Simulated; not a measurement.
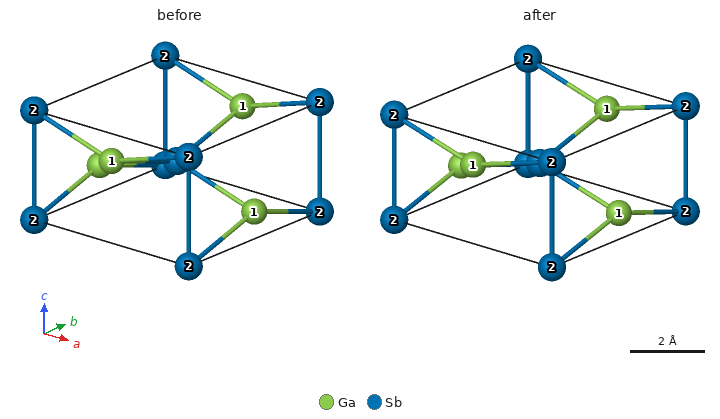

Left: a symmetric starting cell of GaSb. Right: the same structure after one change, at the same scale. A ball-and-stick model of the conventional cell (2 times the calculation's cell), seen from a free direction. Lengths and directions refer to the drawn axes.

Computed with an electronic-structure code, DFT PBE, scalar-relativistic, plane waves, PAW. Set-up: plane-wave cutoff 420 eV; k-point mesh 16 × 16 × 16; occupations gaussian; smearing width 0.1 eV; no spin polarisation.

> What was changed?

The cell is strained by −3.9 % along c and +2.1 % across it (volume +0.1 %), the atoms keeping their fractional coordinates. No relaxation follows. The starting cell wasn't computed here and needn't be at equilibrium, so pressure and forces aren't due to the change alone.

> And its effect?

Some distances before and after: Ga–Ga 3.181 → 3.057 Å, Sb–Sb 3.181 → 3.057 Å, Ga–Sb 2.866 → 2.913 Å. The space group stays I-4m2 (No. 119). The pressure is 0.1 GPa (not all of it need come from the change, since the unchanged cell can be under pressure at this level too). The principal stresses (compression positive) are 1.7 GPa along c and −0.8 GPa across it. All forces vanish by symmetry.

Run time: the PBE single point behind this (2 atoms in its input) needed 51 s of wall time on one thread (processor not recorded). The command was `dft run input.yaml --threads 1 --pin off --max-ram 1331MiB --backend cpu --events-out ev --progress --plain --runs-dir out`. The program was a development build.
